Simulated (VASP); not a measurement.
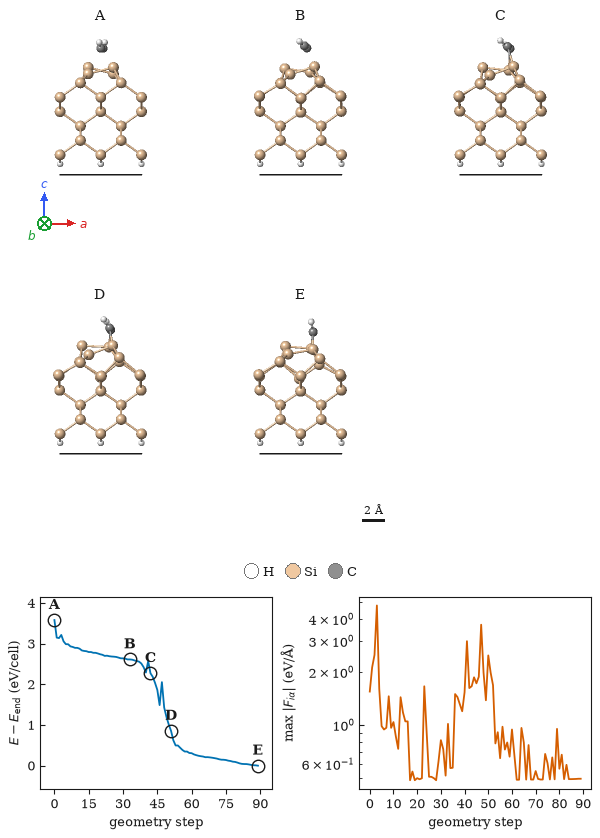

Frames of a relaxation of a slab of composition Si₁₄H₅C, marked on the history of the run. A ball-and-stick model of the cell of the calculation, outlined in the plane, without the vacuum (origin shifted), seen along the b axis.

The run lets the atoms move in a fixed cell. 20 atoms are held fixed.

Computed with Kohn-Sham DFT of a periodic cell, PBE with D3(BJ), VASP PAW PBE potentials, recommended (VASP).

Input file:
```
SYSTEM = Si14H5C
PREC = Normal
ENCUT = 450
EDIFF = 1E-6
ISMEAR = 0
SIGMA = 0.05
LREAL = Auto
LASPH = .TRUE.
NELM = 80
ALGO = Normal
ISIF = 2
LWAVE = .FALSE.
LCHARG = .FALSE.
LDIPOL = .TRUE.
IDIPOL = 3
DIPOL = 0.5 0.5 0.455
GGA = PE
IVDW = 12
IBRION = 2
NSW = 90
EDIFFG = -0.03
KPAR = 4
NCORE = 2
```

Command:
```bash
cat potpaw_PBE.64/H/POTCAR potpaw_PBE.64/Si/POTCAR potpaw_PBE.64/C/POTCAR > POTCAR
mpirun -np 8 vasp_std > vasp.out
```

Question: Describe the path.

Answer: The relaxation stopped without meeting its thresholds, so the last structure isn't shown to be converged. The atom that moves furthest is a C atom (1.42 Å at 71° to the normal (−c side)). Largest moves by element: C 1.42 Å, H 1.17 Å, Si 0.47 Å. The cell doesn't change. Among the contacts that change: C–Si 2.885 → 1.904 Å, C–Si 2.381 → 3.200 Å, C–Si 2.680 → 1.924 Å, Si–Si 2.221 → 2.436 Å. New near contacts form: C–Si (2.68 → 1.92 Å), C–Si (2.89 → 1.90 Å). Among the angles between lasting bonds that change: H–C–C 148.6° → 117.0°, H–C–C 148.6° → 117.7°, Si–Si–Si 109.9° → 93.4°. The energy falls by 3.583 eV per cell of the calculation in 89 geometry steps. The largest force component goes from 1.6 to 0.5 eV/Å. From step 0 to 33: a C atom moves most (0.49 Å), energy −0.969 eV per cell of the calculation. From step 33 to 42: a C atom moves most (0.34 Å), energy −0.339 eV per cell of the calculation. From step 42 to 51: an H atom moves most (0.43 Å), energy −1.419 eV per cell of the calculation. From step 51 to 89: an H atom moves most (0.78 Å), energy −0.856 eV per cell of the calculation.

| step | E − E(0), meV/atom | largest force component, eV/Å |
| --- | --- | --- |
| 0 | 0.00 | 1.5513 |
| 1 | -10.80 | 2.1295 |
| 2 | -11.10 | 2.5059 |
| 3 | -9.16 | 4.7874 |
| 4 | -13.10 | 1.6061 |
| 5 | -14.84 | 0.9858 |
| 6 | -14.88 | 0.9439 |
| 7 | -16.20 | 0.9657 |
| 8 | -16.54 | 1.4582 |
| 9 | -17.10 | 0.9646 |
| 10 | -17.11 | 1.0402 |
| 14 | -19.18 | 1.1802 |
| 18 | -20.16 | 0.5442 |
| 22 | -22.05 | 0.4985 |
| 27 | -22.69 | 0.4994 |
| 31 | -23.79 | 0.7298 |
| 35 | -24.83 | 0.5720 |
| 39 | -28.97 | 1.1986 |
| 43 | -34.92 | 1.6629 |
| 47 | -38.18 | 3.7218 |
| 52 | -73.97 | 1.6861 |
| 56 | -79.95 | 0.9791 |
| 60 | -81.90 | 0.9439 |
| 64 | -83.76 | 0.9636 |
| 68 | -84.50 | 0.4901 |
| 72 | -85.63 | 0.4903 |
| 77 | -86.71 | 0.6551 |
| 81 | -88.17 | 0.6787 |
| 85 | -88.80 | 0.4929 |
| 89 | -89.58 | 0.4953 |

The PBE+D3(BJ) relaxation behind this (40 atoms in its input) lasted 2 h of wall time on 8 MPI ranks of Intel Xeon Platinum 8559C (Emerald Rapids). The host was shared with other jobs, which can slow a run.
